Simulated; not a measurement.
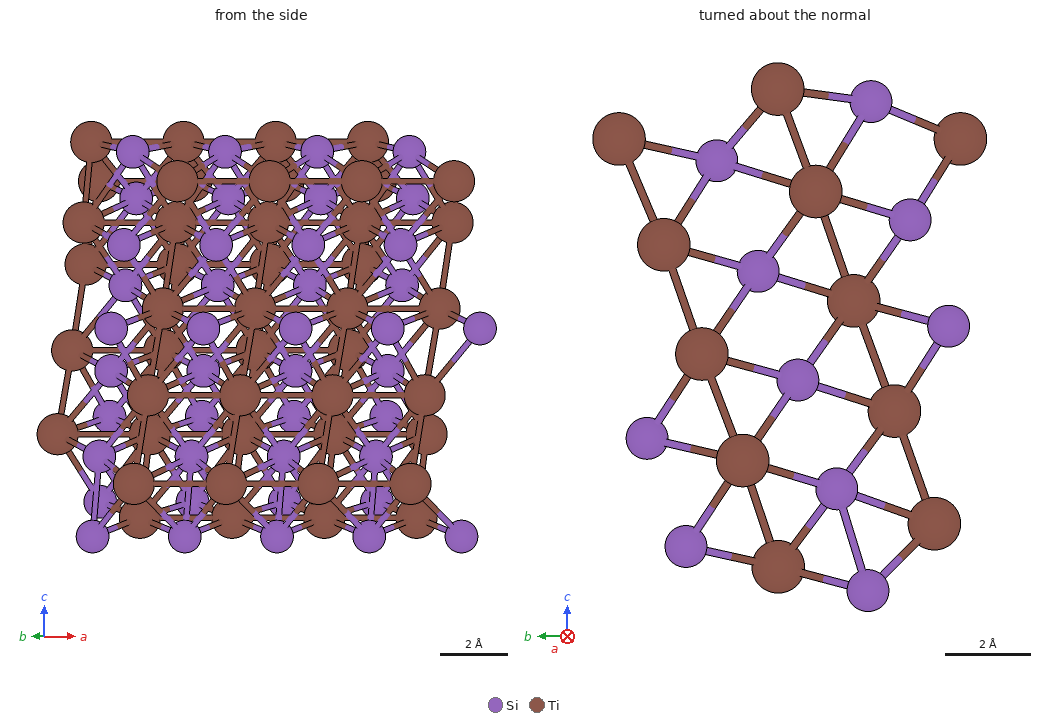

A ball-and-stick picture of a periodic slab, seen from the side and turned about the normal. The surface normal points up in side views; the vacuum is left out. 2×1 cells are drawn in the plane, with atoms at the edges repeated.

The cell holds 20 Ti, 20 Si. The slab was cut from bulk TiSi (Cmmm).

Which atoms form the outer planes?

Answer. The top face ends in Si and Ti, the bottom face in Si. The faces differ, so the slab can carry a dipole.

Estimate the thickness.

Answer. About 12 Å from the lowest to the highest atom.

Name the surface by its Miller indices.

Answer. (1 1 1).

Setup: DFT PBE, scalar-relativistic, plane waves, PAW; a kinetic-energy cutoff of 420 eV, k-point mesh 7×5×1, Gaussian smearing of 0.1 eV, no spin polarisation.

What work functions does the calculation give?

Answer. 3.65 eV at the top and 4.22 eV at the bottom.

The structure comes from a structure as deposited in the Crystallography Open Database, from which, or from its relaxed cell, a slab was cut. The atoms were relaxed in a fixed cell with the program, DFT PBE, scalar-relativistic, plane waves, PAW.

The PBE relaxation behind this (40 atoms in its input) took 13 min on 4 threads of Intel Xeon 6975P-C (Granite Rapids), with a peak memory of 6.2 GiB. Command: `dft run input.yaml --threads 4 --pin off --max-ram 10240MiB --backend cpu --events-out ev --progress --plain --runs-dir out`. The host was shared, so the time is rough. The program was a development build.
